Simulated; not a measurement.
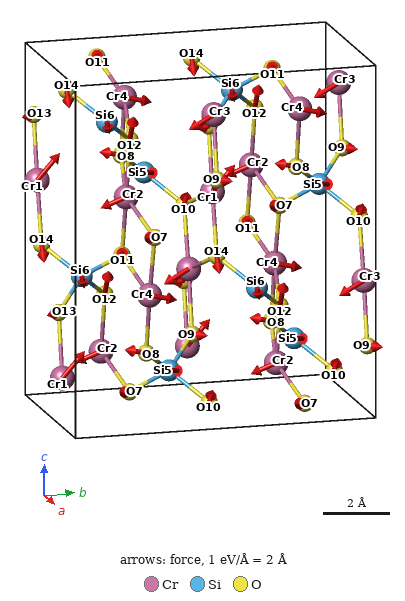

Starting geometry of a crystal of Cr$_{2}$SiO$_{4}$ (set up in Fddd) with the computed forces as red arrows. The picture is a ball-and-stick view of the conventional cell (4 times the calculation's cell), seen slightly off an axis. Lengths and directions refer to the drawn axes.

The start goes back to a measured structure.

These are results of DFT, PAW plane waves, PBE+U, not measurements.

Input
```yaml
crystal:
  lattice:
    - [0.0, 5.58098156, 4.79100357]
    - [2.84944921, 0.0, 4.79100357]
    - [2.84944921, 5.58098156, 0.0]
  atoms:
    - { symbol: Cr, position: [0.48166, 0.48166, 0.76834], spin: 3.0 }
    - { symbol: Cr, position: [0.76834, 0.76834, 0.48166], spin: 3.0 }
    - { symbol: Cr, position: [0.51834, 0.51834, 0.23166], spin: 3.0 }
    - { symbol: Cr, position: [0.23166, 0.23166, 0.51834], spin: 3.0 }
    - { symbol: Si, position: [0.125, 0.125, 0.125], spin: 0.0 }
    - { symbol: Si, position: [0.875, 0.875, 0.875], spin: 0.0 }
    - { symbol: O, position: [0.32268, 0.13702, 0.7757], spin: 0.0 }
    - { symbol: O, position: [0.13702, 0.32268, 0.2646], spin: 0.0 }
    - { symbol: O, position: [0.2646, 0.7757, 0.13702], spin: 0.0 }
    - { symbol: O, position: [0.7757, 0.2646, 0.32268], spin: 0.0 }
    - { symbol: O, position: [0.67732, 0.86298, 0.2243], spin: 0.0 }
    - { symbol: O, position: [0.86298, 0.67732, 0.7354], spin: 0.0 }
    - { symbol: O, position: [0.7354, 0.2243, 0.86298], spin: 0.0 }
    - { symbol: O, position: [0.2243, 0.7354, 0.67732], spin: 0.0 }
  symmetry: { detect: false, time_reversal: true }
kpoints:
  mp_grid: { grid: [4, 4, 4], shift: [0, 0, 0] }
magnetization:
  spin_polarized: true
scf:
  occupations: { method: fermi_dirac, width: 0.05 }
  lower_state_search: "off"
hamiltonian:
  pseudopotentials: { kind: paw }
  xc: pbe
  hubbard: { projectors: atomic, sites: [{ species: Cr, l: d, u_eff: 4.54 }] }
basis:
  ecutwfc: 420
  fft_grid_basis: typed
relax:
  max_steps: 60
  cell: { p_target: 0.0 }
  f_tol: 0.03
output:
  forces: true
  stress: true
  eigenvalues: true
  bader: true
  populations: true
  elf: true
  write_potential: true
  volumetric_format: npy
  dos:
    e_range: [-12, 8]
    de: 0.05
    projected: { site_lists: { Cr: [Cr], O: [O], Si: [Si] } }
checkpoint:
  read: saved_state
```

Command:
```bash
dft run input.yaml --threads 2 --pin off --max-ram 4096MiB --backend cpu --events-out ev --progress --plain --runs-dir out
```

Q: What follows when this structure is relaxed?

A: It isn't relaxed: the largest force vector, on O atoms, is 0.55 eV/Å. The final displacements have little in common with the starting forces (cosine between the two patterns 0.21). The energy falls by 39.1 meV per atom in 9 accepted moves (13 points after the start). The largest force component goes from 0.45 to 0.00053 eV/Å. The pressure goes from 11.71 to 0.01 GPa. The line search rejected the trial step at point 9 of the run, counted from 0. The SCF was repeated 3 times at an unchanged geometry on a basis and grid sized afresh for the cell, which shifted the energy by 6.5 meV per atom at most. O11 moves most relative to the cell: 0.068 Å along [−1 −3 0]. Largest moves by element: O 0.068 Å, Cr 0.060 Å, Si 0.009 Å. The volume changes by +10.6 %, with a 5.699 → 5.750 Å (+0.9 %), b 9.582 → 10.236 Å (+6.8 %), c 11.162 → 11.451 Å (+2.6 %). Among the contacts that change: Cr3–Cr4 2.743 → 3.042 Å, Cr1–Cr2 2.753 → 3.042 Å, Cr1–O10 2.091 → 2.160 Å, Cr1–O14 1.981 → 2.047 Å. Bond angles that change, for instance: O11–Cr4–O12 160.4° → 153.0°, O7–Cr2–O8 159.4° → 153.0°, Cr4–O12–Si6 114.5° → 116.6°. The space group (tolerance 0.01 Å) goes from P1 (No. 1) to Fddd (No. 70). The program noted that the start was displaced slightly to test its symmetry, and that the starting moments weren't kept.

The run behind this (14 atoms in its input) took 15 min on 2 threads of Arm Neoverse V2. The host was shared, so the time is rough. The program was a development build.
